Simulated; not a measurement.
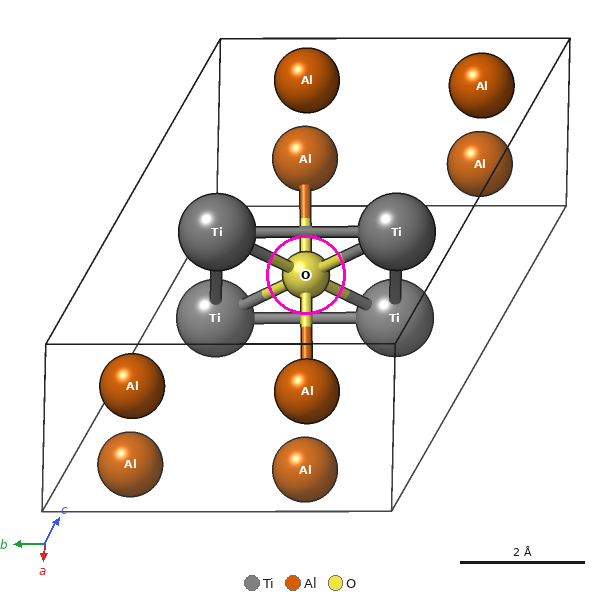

Ball-and-stick representation of a periodic structure, projected from a general direction. One supercell is framed, with atoms on its boundary repeated. The host is TiAl, in a cell of 8 sites, and the cell is neutral. A ring marks the defect's site.

Spot the defect.

An interstitial oxygen atom. It is bonded to four Ti and two Al in an octahedral arrangement (about 2.0 Å to Ti, 2.1 Å to Al). Some metal-metal contacts may not be counted.

The atoms were relaxed in the host's cell with DFT PBE, scalar-relativistic, plane waves, PAW.

Cost: the PBE relaxation behind this (9 atoms in its input) took 21 s of wall time on 4 threads of Intel Xeon at 2.7 GHz, with a peak memory of 0.62 GiB. The machine was shared, so the time is rough. The program was a development build.
